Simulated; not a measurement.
**A point defect in ZrO2: densities and their changes**

Supercell: a = 7.67 Å, b = 6.90 Å, c = 10.85 Å, α = 90.00°, β = 90.00°, γ = 90.00°.

Method: DFT PBE, scalar-relativistic, plane waves, PAW.

Core electrons are frozen (PAW), so the maps are meaningful between the atoms, not at the nuclei.

### 1. The defect

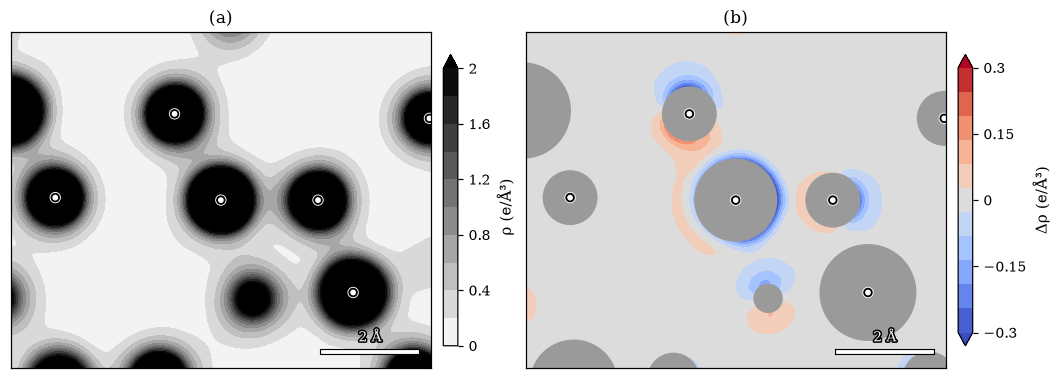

A point defect in ZrO2, in a 48-site supercell (relaxed): (a) valence pseudo-density and (b) its difference from the perfect crystal, on a plane through the defect site (centre) and two of its neighbours; periodic copies of the defect may show near the edges. Circles mark nuclei; grey discs cover the cores in (b).

Host space group Pnma; k mesh 2×2×1, Gaussian smearing of 0.05 eV; spin-polarised. The host cell comes from a database of computed structures, not from a measurement. Periodic copies of the defect are only 6.9 Å apart, so its states may overlap. The defect started at one place with small seeded moments; other sites and spin states weren't tried.

Which defect is it: a zirconium vacancy, interstitial H or Sn on a zirconium site?

Answer. Sn on a zirconium site: the site holds an atom whose density differs from that of its host twins. Counted by group, the number of valence electrons is unchanged (the map also holds the semicore shells that the PAW files keep).

### 2. States near the Fermi level

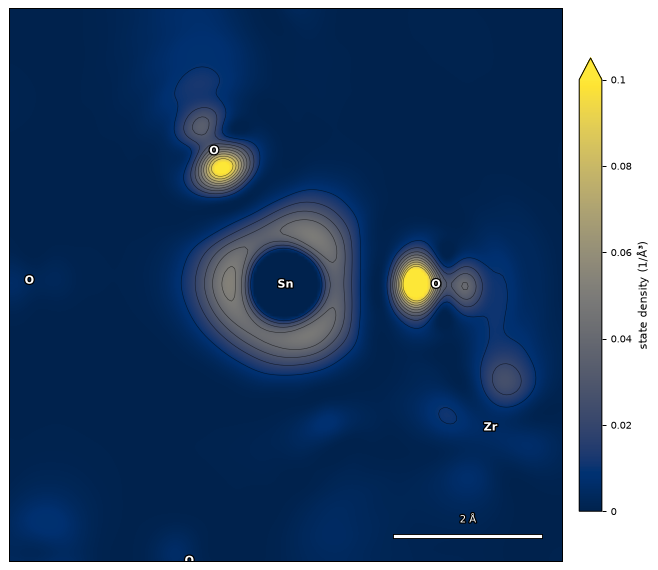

Sn on a zirconium site in ZrO2 (48-site supercell, relaxed). Density of the Kohn–Sham states between +1.74 and +2.35 eV from the Fermi level (set midway between the highest filled and lowest empty level), scaled to one electron: a map on a plane through the defect site (centre) and two of its neighbours; periodic copies of the defect may show near the edges.

Is this a localised defect state, and where does it sit?

Answer. The summed density of these states is localised: about 75 % of it stands above the even share that like atoms far from the site hold, and about 50 % lies on the eight atoms within 2.3 Å of the site, out of 48. The largest shares are on the Sn atom at the site (15 %) and three O atoms 2.1 Å from the site (15 % together).
Shares are sums over atomic cells sized by the Bader volumes.
Projected on a minimal set of atomic orbitals, a measure other than the cells, its character is Zr 4d (45 %), Sn 5s (30 %) and O 2p (20 %).
The window holds 2 spin-orbitals, empty.
The perfect supercell's gap on this k mesh is 4.2 eV (semilocal functionals narrow gaps, and a coarse mesh can miss the band edges).

### 3. Changing the charge

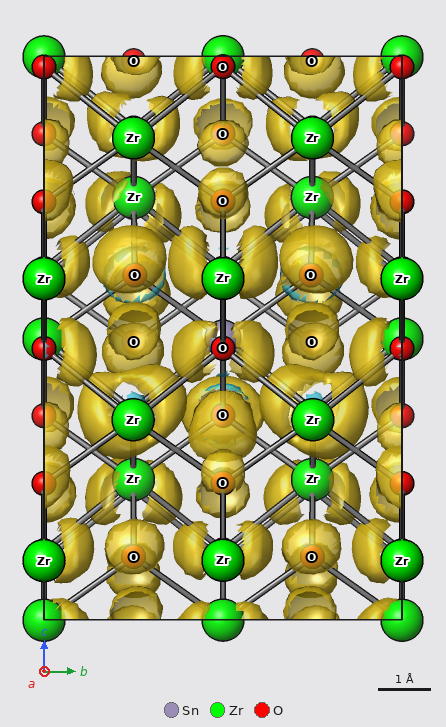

Sn on a zirconium site in ZrO2 (48-site supercell, charge +1 at the neutral defect's positions). Change of density from the neutral defect, for each electron removed, positive where density is lost: yellow surfaces at +0.004 and cyan ones at −0.004 1/Å³, in the supercell (defect at the centre) seen along the a axis (the regions close to the nuclei are left out). Cores are masked to 0.9 Å (Sn), 1.0 Å (Zr) and 0.6 Å (O).

Host space group Pnma; k mesh 2×2×1, Gaussian smearing of 0.05 eV; spin-polarised; the charge is compensated by a uniform background, with no correction for the cell's size. The host cell comes from a database of computed structures, not from a measurement. Periodic copies of the defect are only 6.9 Å apart, so its states may overlap. The defect started at one place with small seeded moments; other sites and spin states weren't tried.

Where does the charge come from or go?

Answer. The map is the change of the whole density, so it holds the host's screening as well as the carrier: under 10 % of it stands above the even share that like atoms far from the site hold, and about 20 % lies on the eight atoms within 2.3 Å of the site, out of 48.
Shares are sums over atomic cells sized by the Bader volumes.
Semilocal functionals spread out holes in oxides and halides, where they can trap themselves on one or two anions.
The moment goes from 0.0 to 0.3 μB; a value that isn't whole means levels partly filled under the smearing.
The charged cell has no gap at its Fermi level and the moment changes by less than the charge: the charge is exchanged largely with partly filled bands or levels, so in this small cell it isn't a clean charge state of the defect, whatever the isolated defect does.

Cost: 5 timed runs behind this (inputs of 48 atoms) took 10 s to 3.5 min of wall time each (median 2.3 min), on 4 threads of Arm Neoverse V2. Launch command: `dft run input.yaml --threads 4 --pin off --max-ram 10240MiB --backend cpu --events-out ev --progress --plain --runs-dir out`. The machines were shared, and the program was a development build.
